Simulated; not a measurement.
**Run report: WS2, geometry relaxation (part 1 of 3)**

WS2 (slab, 15 atoms in the cell), computed with DFT PBEsol, scalar-relativistic, plane waves, PAW, no spin polarisation.

The structure derives from an entry of the Crystallography Open Database. It belongs to a series of runs on one base structure; here: (1 0 1) slab, atoms relaxed.

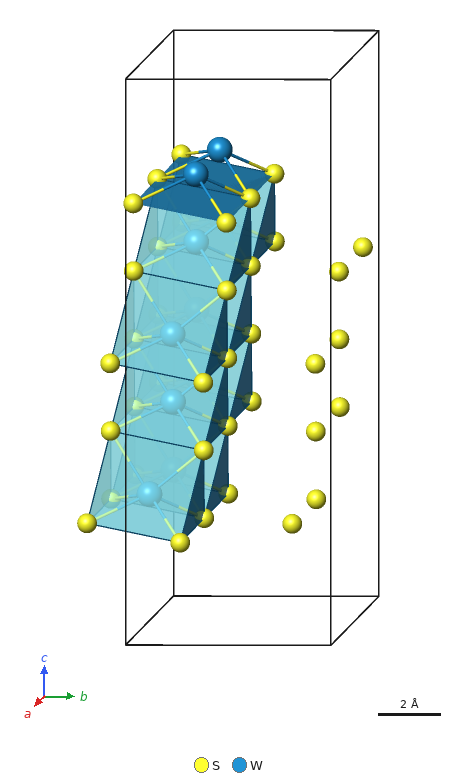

Figure 1. The starting structure (polyhedral view of the 2 × 1 repeat of the cell, with the vacuum cut short, seen slightly off an axis; polyhedra are completed across the faces of the cell).

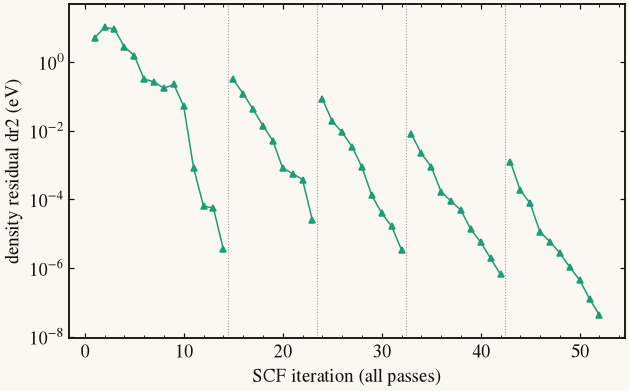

Figure 2. Convergence of the self-consistent field: density residual dr2 against the SCF iteration. The dotted lines part the SCF passes of the relaxation: geometry steps, rejected trials and re-solves on a re-selected basis. The 5 passes take 9 to 14 iterations each, 52 in all.

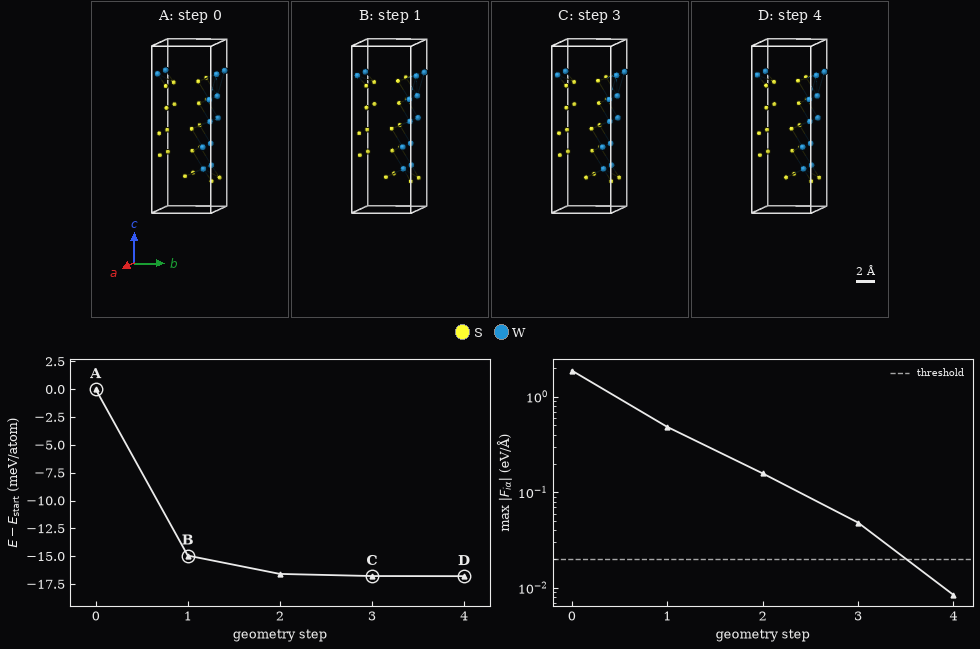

Figure 3. Frames of the relaxation (ball-and-stick view of the 2 × 1 repeat of the cell, with the vacuum cut short (origin shifted), seen slightly off an axis) above the curves, on which the letters mark them (the first geometry is step 0 here and step 1 in the log).

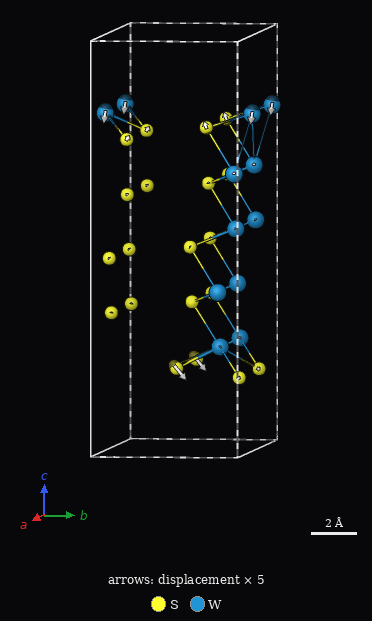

Figure 4. Start (faint) and end (solid) with the displacements as white arrows, magnified 5 times (ball-and-stick view of the 2 × 1 repeat of the cell, with the vacuum cut short (origin shifted), seen slightly off an axis). S2 moves most: 0.18 Å. By element the largest moves are S 0.18 Å, W 0.13 Å. The cell doesn't change. Distances before and after: W12–W15 3.148 → 3.008 Å, W12–S13 2.399 → 2.449 Å, S13–W15 2.399 → 2.355 Å, S2–W3 2.399 → 2.374 Å. Among the angles that change: S13–W15–S14 135.5° → 144.9°, W12–W15–S13 90.0° → 95.3°, S1–W3–S2 135.5° → 130.6°. The energy falls by 16.8 meV per atom in 4 geometry steps. The largest force component goes from 1.9 to 0.0085 eV/Å. (Atoms are counted from 1 in the order of the input.)

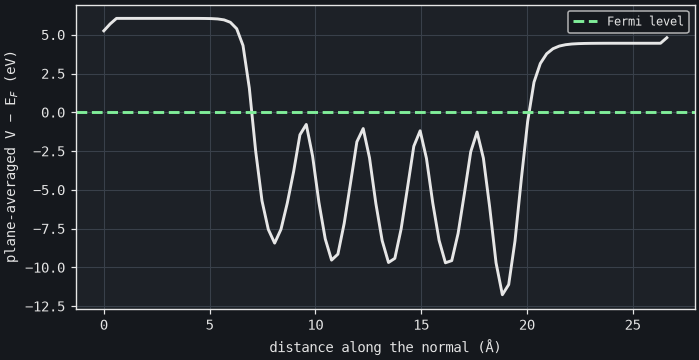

Figure 5. Plane average of the electrostatic potential energy of an electron across the cell, from the Fermi level. The vacuum level lies 4.45 eV above the Fermi level on the upper side and 6.05 eV on the lower.

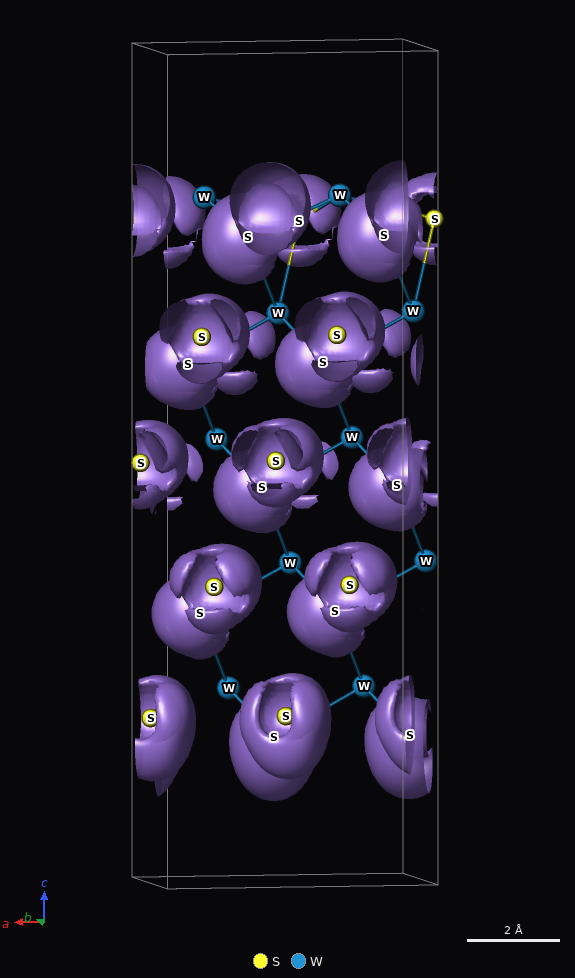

Figure 6. Isosurface of the ELF at 0.8 (purple), seen at an oblique angle. Core shells and regions of very low density are left out. Sticks mark near contacts. Counts are for one cell; the picture repeats the cell along the surface.  Values along some short contacts: W–S (2.36 Å): the ELF is about 0.45 at the midpoint. W–S (2.40 Å): the ELF is about 0.45 at the midpoint. The plotted fields are those of the smooth pseudo-waves, so they aren't physical inside the PAW spheres.

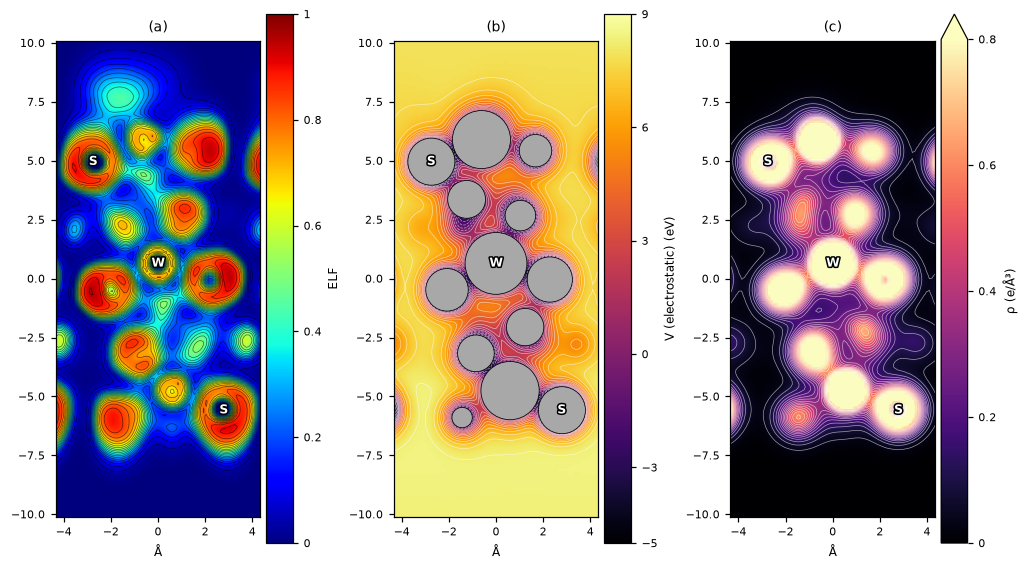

Figure 7. (a) ELF; (b) electrostatic potential energy of an electron; (c) valence electron density on the (110) plane of the calculation cell, a cut from vacuum to vacuum. Grey discs, where drawn, cover atomic cores. The density dies away to nearly zero in the vacuum. The strong features right at W lie inside the PAW spheres (semicore, d or f shells) and say nothing about bonding.

The input and output of the run follow.

Input file
```yaml
crystal:
  lattice:
    - [3.1476068056, 0.0, 0.0]
    - [-1.5738034028, 6.4349390149, 0.0]
    - [0.0, 0.0, 26.9151626059]
  atoms:
    - { symbol: S, position: [0.1414535899, 0.2829071797, 0.2786533416] }
    - { symbol: S, position: [0.9004252595, 0.800850519, 0.2950919198] }
    - { symbol: W, position: [0.5308948236, 0.0617896472, 0.3202945794] }
    - { symbol: S, position: [0.6713612264, 0.3427224527, 0.3789163614] }
    - { symbol: S, position: [0.430332896, 0.860665792, 0.3953549395] }
    - { symbol: W, position: [0.0608024601, 0.1216049202, 0.4205575991] }
    - { symbol: S, position: [0.2012688629, 0.4025377257, 0.4791793811] }
    - { symbol: S, position: [0.9602405325, 0.920481065, 0.4956179593] }
    - { symbol: W, position: [0.5907100966, 0.1814201932, 0.5208206189] }
    - { symbol: S, position: [0.7311764994, 0.4623529987, 0.5794424009] }
    - { symbol: S, position: [0.490148169, 0.980296338, 0.5958809791] }
    - { symbol: W, position: [0.1206177331, 0.2412354662, 0.6210836386] }
    - { symbol: S, position: [0.2610841359, 0.5221682717, 0.6797054206] }
    - { symbol: S, position: [0.0200558055, 0.040111611, 0.6961439988] }
    - { symbol: W, position: [0.6505253696, 0.3010507392, 0.7213466584] }
basis:
  ecutwfc: 420
kpoints:
  mp_grid: { grid: [9, 4, 1] }
hamiltonian:
  xc: pbesol
scf:
  occupations: { method: gaussian, width: 0.05 }
output:
  forces: true
  eigenvalues: true
  write_density: true
  write_potential: true
  elf: true
  volumetric_format: npy
relax:
  adjacent_minimum: "off"
  f_tol: 0.02
  max_steps: 60
efield:
  axis: 3
  dipole_correction: true
  ramp_width: 0.04
```

Launch command:
```bash
dft run input.yaml --threads 2 --pin off --max-ram 5120MiB --backend cpu --events-out ev --progress --plain --runs-dir out
```

The program's output
```
Warning: crystal.symmetry: narrowed to the stabiliser of the k-point mesh — unitary ops 2 → 1; excluded 1 operation that carries a point of the 9×4×1 mesh (shift [0, 0, 0]) off the mesh (the run samples exactly the mesh kpoints.mp_grid names, as under crystal.symmetry.detect: false, and its converged state has the mesh's symmetry, not the crystal's; ε∞, the Born charges and the force constants of a linear response (`dielectric:` by the response, `phonons.method: dfpt`) are averaged over those of the crystal's operations that the state keeps within a tolerance, where `mesh_tensors`, `unaveraged_element` or `gamma_mean_max_change_ev_ang2` stands beside them; a row that `dielectric.field_direction` solves alone is averaged likewise, with nothing beside; a Γ-centred mesh of equal divisions is mapped onto itself by every operation and keeps the whole group, as does a half-shifted one under kpoints.further_shifts: images)
Engine: dft, aarch64-unknown-linux-gnu
Pseudopotentials: kind: paw
Pseudopotential: S, paw, valence charge 6, recommended cutoff 420 eV (normal), S.paw
Pseudopotential: W, paw, valence charge 14, recommended cutoff 420 eV (normal), W.paw
Functional definition: PBEsol
  exchange = pbesol_x
  correlation = pbesol_c
Crystal: 15 atoms, lattice volume = 545.157 Å³
Basis set: ecut = 420 eV, 10601 PW (Γ), exchange–correlation on 48×90×360 points (8 copies of the dense FFT grid, shifted against one another)
Bands: 80, of which v1, the nominal top of the filled ones, is band 65 counted from 1 (64 counted from 0)
Symmetry: 1 space group operations
k-points: 19 of 36 (time reversal used)
Non-local potential: S, projectors of the file, l = 0: 2, l = 1: 2, l = 2: 2
Non-local potential: W, projectors of the file, l = 0: 3, l = 1: 2, l = 2: 2, l = 3: 1
PAW form: soft (Blöchl's): semilocal exchange-correlation on the pseudo side does not see the compensation charge
PAW frozen core: S, regenerated for the run's functional, and the local potential with it (the file was generated under x = pbe(κ = 0.804, μ = 0.2195149727645171), c = pbe(β = 0.06672455060314922))
PAW frozen core: W, regenerated for the run's functional, and the local potential with it (the file was generated under x = pbe(κ = 0.804, μ = 0.2195149727645171), c = pbe(β = 0.06672455060314922))
PAW one-centre angular grid: S, 110 points (default); XC on 64 Gauss nodes
PAW one-centre angular grid: W, 590 points (default); XC on 64 Gauss nodes
Initial density: superposition of atomic densities (neutral atoms: chi_scale 0, normalization atom), corrected by the library's trained network
Initial wavefunctions: pseudopotential atomic-orbital guess
Functional: x = pbesol(κ = 0.804, μ = 0.12345679012345678), c = pbesol(β = 0.046)
SCF iter   1: F=—  HF=-60140.001437 eV  |F-HF|=—  |Δ(HF+E_count)|=         —  Δρ=9.28e-3  dr2=5.03e0  ethr=1.77e-3  p=0.190 e·Å  D=6.31e-2 V/Å  ΔV_dip=-1.70 eV  dr2_dipole=3.49e0  V_vac-E_F(+/−)=4.32/6.02 eV  ⟨swp⟩=7.6  Hψ=6778  notcnv=0  defer=42
efield: sawtooth ramp at fractional position 0.9800 (placed from the atoms, in the widest stretch of the axis that holds none; the zero of the levels goes with the place), width 0.0400; the density the first Hamiltonian is built on has a dipole p = 0.190 e·Å; the dipole correction subtracts the counter field D = 6.31e-2 V/Å, which shifts the + side's vacuum level by -1.70 eV against the − side's; the planar-averaged density in the ramp window peaks in size at 3.9e-5 e/Å³
preconditioner: auto → LDOS  [metal: Δε(μ)=0.006 eV  Ē_g=7.846 eV  σ=0.050 eV  W_gap=0.07  n_scr=86 (ndim 8)  ℏωp=15.1 eV  f_vac=0.455  D(μ)=8.69/eV (n_scr^D=36)  β→1.0]
SCF iter   2: F=—  HF=-60140.344549 eV  |F-HF|=—  |Δ(HF+E_count)|=   3.43e-1  Δρ=1.31e-2  dr2=1.01e1  ethr=1.77e-3  p=0.160 e·Å  D=5.30e-2 V/Å  ΔV_dip=-1.43 eV  dr2_dipole=6.71e0  V_vac-E_F(+/−)=4.58/6.00 eV  ⟨swp⟩=3.0  Hψ=2577  notcnv=0  defer=148
SCF iter   3: F=—  HF=-60140.228790 eV  |F-HF|=—  |Δ(HF+E_count)|=   1.16e-1  Δρ=1.01e-2  dr2=9.11e0  ethr=1.77e-3  p=0.126 e·Å  D=4.17e-2 V/Å  ΔV_dip=-1.12 eV  dr2_dipole=7.48e0  V_vac-E_F(+/−)=4.56/5.68 eV  ⟨swp⟩=2.6  Hψ=1919  notcnv=0  defer=148
SCF iter   4: F=—  HF=-60139.896696 eV  |F-HF|=—  |Δ(HF+E_count)|=   3.32e-1  Δρ=4.81e-3  dr2=2.77e0  ethr=1.77e-3  p=0.179 e·Å  D=5.93e-2 V/Å  ΔV_dip=-1.60 eV  dr2_dipole=2.46e0  V_vac-E_F(+/−)=4.52/6.11 eV  ⟨swp⟩=1.7  Hψ=1874  notcnv=0  defer=59
SCF iter   5: F=—  HF=-60139.892009 eV  |F-HF|=—  |Δ(HF+E_count)|=   4.69e-3  Δρ=3.64e-3  dr2=1.53e0  ethr=1.77e-3  p=0.176 e·Å  D=5.84e-2 V/Å  ΔV_dip=-1.57 eV  dr2_dipole=1.39e0  V_vac-E_F(+/−)=4.51/6.08 eV  ⟨swp⟩=1.0  Hψ=1363  notcnv=0  defer=59
SCF iter   6: F=—  HF=-60139.889549 eV  |F-HF|=—  |Δ(HF+E_count)|=   2.46e-3  Δρ=2.28e-3  dr2=3.18e-1  ethr=1.18e-3  p=0.191 e·Å  D=6.33e-2 V/Å  ΔV_dip=-1.70 eV  dr2_dipole=2.17e-1  V_vac-E_F(+/−)=4.47/6.17 eV  ⟨swp⟩=1.0  Hψ=1363  notcnv=0  defer=122
SCF iter   7: F=—  HF=-60139.889859 eV  |F-HF|=—  |Δ(HF+E_count)|=   3.10e-4  Δρ=1.78e-3  dr2=2.63e-1  ethr=2.45e-4  p=0.202 e·Å  D=6.69e-2 V/Å  ΔV_dip=-1.80 eV  dr2_dipole=2.01e-1  V_vac-E_F(+/−)=4.46/6.26 eV  ⟨swp⟩=1.3  Hψ=1390  notcnv=0  defer=157
SCF iter   8: F=—  HF=-60139.887638 eV  |F-HF|=—  |Δ(HF+E_count)|=   2.22e-3  Δρ=1.20e-3  dr2=1.72e-1  ethr=2.02e-4  p=0.201 e·Å  D=6.67e-2 V/Å  ΔV_dip=-1.80 eV  dr2_dipole=1.49e-1  V_vac-E_F(+/−)=4.48/6.28 eV  ⟨swp⟩=1.4  Hψ=1491  notcnv=0  defer=157
SCF iter   9: F=—  HF=-60139.887861 eV  |F-HF|=—  |Δ(HF+E_count)|=   2.23e-4  Δρ=1.34e-3  dr2=2.21e-1  ethr=1.32e-4  p=0.201 e·Å  D=6.66e-2 V/Å  ΔV_dip=-1.79 eV  dr2_dipole=1.92e-1  V_vac-E_F(+/−)=4.48/6.28 eV  ⟨swp⟩=1.4  Hψ=1623  notcnv=0  defer=157
SCF iter  10: F=—  HF=-60139.886585 eV  |F-HF|=—  |Δ(HF+E_count)|=   1.28e-3  Δρ=6.75e-4  dr2=5.17e-2  ethr=1.32e-4  p=0.203 e·Å  D=6.73e-2 V/Å  ΔV_dip=-1.81 eV  dr2_dipole=4.49e-2  V_vac-E_F(+/−)=4.48/6.29 eV  ⟨swp⟩=1.2  Hψ=1453  notcnv=0  defer=157
SCF iter  11: F=—  HF=-60139.886170 eV  |F-HF|=—  |Δ(HF+E_count)|=   4.15e-4  Δρ=1.45e-4  dr2=8.15e-4  ethr=3.98e-5  p=0.204 e·Å  D=6.76e-2 V/Å  ΔV_dip=-1.82 eV  dr2_dipole=4.69e-4  V_vac-E_F(+/−)=4.48/6.30 eV  ⟨swp⟩=1.2  Hψ=1414  notcnv=0  defer=157
SCF iter  12: F=—  HF=-60139.886150 eV  |F-HF|=—  |Δ(HF+E_count)|=   2.06e-5  Δρ=5.88e-5  dr2=6.40e-5  ethr=6.27e-7  p=0.203 e·Å  D=6.75e-2 V/Å  ΔV_dip=-1.82 eV  dr2_dipole=7.31e-8  V_vac-E_F(+/−)=4.48/6.30 eV  ⟨swp⟩=1.9  Hψ=2002  notcnv=0  defer=157
SCF iter  13: F=—  HF=-60139.886148 eV  |F-HF|=—  |Δ(HF+E_count)|=   1.54e-6  Δρ=4.06e-5  dr2=5.54e-5  ethr=4.93e-8  p=0.203 e·Å  D=6.74e-2 V/Å  ΔV_dip=-1.81 eV  dr2_dipole=3.47e-5  V_vac-E_F(+/−)=4.48/6.30 eV  ⟨swp⟩=2.0  Hψ=2011  notcnv=0  defer=157
SCF iter  14: F=-60139.886144 eV  HF=-60139.886147 eV  |F-HF|=3.25e-6  |Δ(HF+E_count)|=   8.15e-7  Δρ=1.53e-5  dr2=3.53e-6  ethr=7.69e-9  p=0.203 e·Å  D=6.74e-2 V/Å  ΔV_dip=-1.81 eV  dr2_dipole=6.89e-7  V_vac-E_F(+/−)=4.48/6.30 eV  ⟨swp⟩=23.9  Hψ=16737  notcnv=0
SCF 1 converged in 14 iterations: F = -60139.886144 eV  dr2 = 3.53e-6
  greatest PAW one-centre occupation: 1.000 electrons in one spin orbital (limit 2), on the W atom at site 2 (counted from 0), in its partial waves of l = 0
```

The PBEsol relaxation behind this (15 atoms in its input) needed 5.2 min (wall time) on 2 threads of Arm Neoverse V2, with a peak memory of 1.2 GiB. The host was shared with other jobs. The program was a development build.
